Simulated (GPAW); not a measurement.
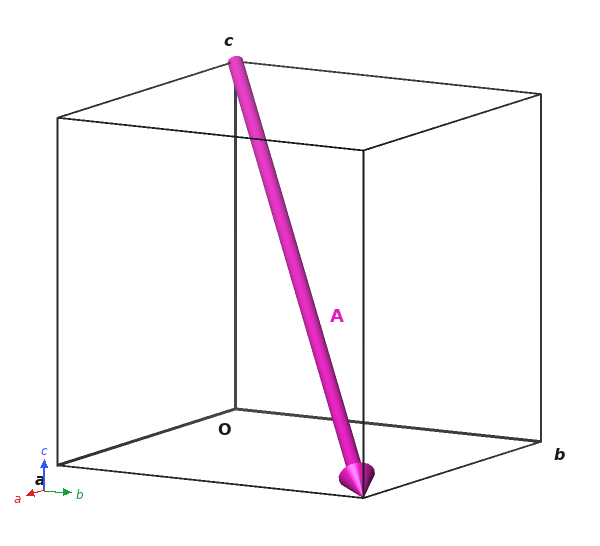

For GdSe, an entry of the Crystallography Open Database, as set up for an electronic-structure calculation: the arrow starts at a corner of the unit cell and ends on its surface; where a tip isn't a corner, dashed lines run from it parallel to the axes. Geometry calculated from the standardised cell; symmetry tolerance 0.002 Å.

a = 5.771 Å, b = 5.771 Å, c = 5.771 Å, α = 90.00°, β = 90.00°, γ = 90.00°.

Give [uvw] of the arrow.

Arrow A runs from (0, 0, 1) to (1, 1, 0), so [1 1 −1].

How long is the vector ua + vb + wc?

9.996 Å.

In No. 225, Fm-3m, how many directions are equivalent to A (Laue class m-3m, both senses counted)?

8.

The PBE single point behind this (2 atoms in its input) took 2.6 min on one thread of Arm Neoverse V1. The host was shared, so the time is rough.
